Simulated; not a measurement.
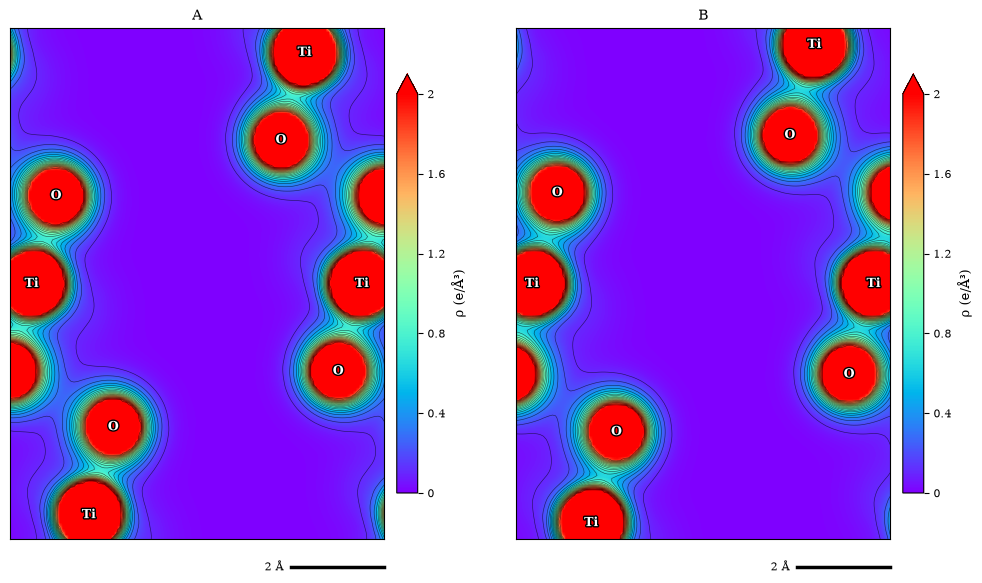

TiO$_{2}$. The valence pseudo-density of two cells that differ in size, on the (101̄) plane of each (indices in the axes of the calculation cell), at one length scale and on one colour scale: B has 18.8 Å³ an atom and A 17.0.

Method: Kohn-Sham DFT of a periodic cell, PBE, built-in PAW.

What does the compression do to the bonding and the properties?

Answer. From the larger cell to the smaller, the shortest Ti–O contact goes from 2.01 to 1.94 Å, and the density at its midpoint from 0.64 to 0.75 e/Å³; the pressure goes from −5 to 8 GPa; the Kohn–Sham gap goes from 2.6 eV to 2.9 eV.

Run times: of two timed runs behind this (PBE single point), the shorter needed 3.7 s of wall time and the longer 4 s, on 2 threads of Arm Neoverse V1. Shared hosts; development build.
